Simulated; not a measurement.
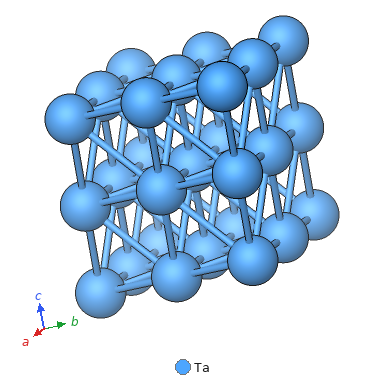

System: Ta, space group Fm-3m (No. 225). The picture shows the cell.

The given structure:
```xyz
8
Lattice="-4.2230 4.2230 0.0000 -4.2230 0.0000 4.2230 0.0000 4.2230 4.2230" Properties=species:S:1:pos:R:3 pbc="T T T"
Ta    0.0000    0.0000    0.0000
Ta   -2.1115    2.1115    0.0000
Ta   -2.1115    0.0000    2.1115
Ta    0.0000    2.1115    2.1115
Ta   -4.2230    2.1115    2.1115
Ta   -2.1115    4.2230    2.1115
Ta   -2.1115    2.1115    4.2230
Ta   -4.2230    4.2230    4.2230
```

Computed with an electronic-structure code: one atom of a crystal moved along a line, all else fixed, by plane-wave density functional theory with PAW datasets, free energies less that of the undisturbed cell; scalar-relativistic. Level: PBE, no spin polarisation.

wave cutoff 420 eV; k mesh 12×12×12; occupations Gaussian; smearing width 0.15 eV; k shift (0, 0, 0) (mesh steps); start relaxed; moved atom 1; direction (0.7071, −0.7071, 0) (Cartesian unit vector).

Predict the energy change and force along the direction (sum over moved atoms) against displacement. The displacement takes the values −0.10, −0.06, 0.00, 0.08 Å.

The energy rises on both sides of the starting structure, which is therefore the lowest of these points. The energy change is 0.0400 eV/cell at displacement −0.10 Å and 0.0256 eV/cell at 0.08 Å; the lowest computed point is at displacement 0.00 Å (0.0000 eV/cell), and no other minimum shows. The force along the direction (sum over moved atoms) falls from 0.80 eV/Å at displacement −0.10 Å to −0.64 eV/Å at 0.08 Å, and changes sign near 0.00 Å.

```
displacement (Å)  energy change (eV/cell)  force along the direction (sum over moved atoms) (eV/Å)
           -0.10                   0.0400                                                     0.80
           -0.06                   0.0144                                                     0.48
            0.00                   0.0000                                                     0.00
            0.08                   0.0256                                                    -0.64
```

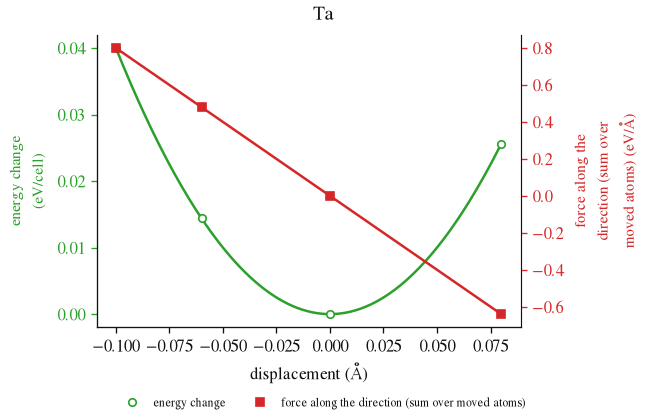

Time and hardware: 4 of the runs behind this (PBE single point; inputs of 8 atoms) took 31 s to 3.2 min of wall time each, on one thread of Intel Xeon Platinum 8488C (Sapphire Rapids). Launch command: `dft run input.yaml --threads 1 --pin off --max-ram 2560MiB --backend cpu --events-out ev --progress --plain --runs-dir out`. The hosts were shared, so the times are rough. The program was a development build.
